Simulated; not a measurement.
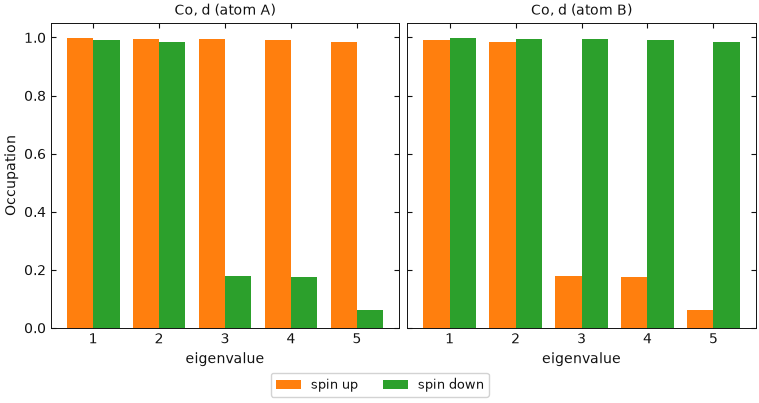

Eigenvalues of the local occupation matrix of the d shell, one panel for each unlike atom (Löwdin-orthogonalised atomic projectors).

System: La$_{2}$Co$_{2}$Se$_{2}$O$_{3}$, space group I4/mmm, 9 atoms in the cell, a database entry, rescaled.

```cif
data_structure
_symmetry_space_group_name_H-M 'I4/mmm'
_symmetry_Int_Tables_number 139
_cell_length_a 4.0272
_cell_length_b 4.0272
_cell_length_c 18.2314
_cell_angle_alpha 90.000
_cell_angle_beta 90.000
_cell_angle_gamma 90.000
_cell_volume 295.68
loop_
_atom_site_label
_atom_site_type_symbol
_atom_site_symmetry_multiplicity
_atom_site_Wyckoff_symbol
_atom_site_fract_x
_atom_site_fract_y
_atom_site_fract_z
_atom_site_occupancy
La1 La 4 e 0.50000 0.50000 0.18344 1
Co1 Co 4 c 0.50000 0.00000 0.00000 1
O1 O 4 d 0.50000 0.00000 0.25000 1
O2 O 2 b 0.50000 0.50000 0.00000 1
Se1 Se 4 e 0.00000 0.00000 0.09516 1
```

Method: DFT with PBE, PAW plane waves, Ueff = 4.45 eV on Co d, spin-polarised, 6×6×6 k mesh, 420 eV cutoff.

How many states of the shell are filled, counting eigenvalues over 0.6?

Answer. Counting eigenvalues over 0.6 as filled, Co (atom A) has 7 filled d states (d⁷), 5 up and 2 down, high spin; the eigenvalues sum to 7.4; Co (atom B) has 7 filled d states (d⁷), 2 up and 5 down, high spin; the eigenvalues sum to 7.4. The small eigenvalues come from mixing with neighbours' orbitals.

The atoms aren't at rest in this cell (largest force 0.4 eV/Å), so the relaxed material can differ. The cell is at 7 GPa in this functional.

Timing: the run behind this (9 atoms in its input) took 10 min of wall time on 2 threads of Arm Neoverse V2, with a peak memory of 2.5 GiB. The command was `dft run input.yaml --threads 2 --pin off --max-ram 5120MiB --backend cpu --events-out ev --progress --plain --runs-dir out`. The host was shared, and the program was a development build.
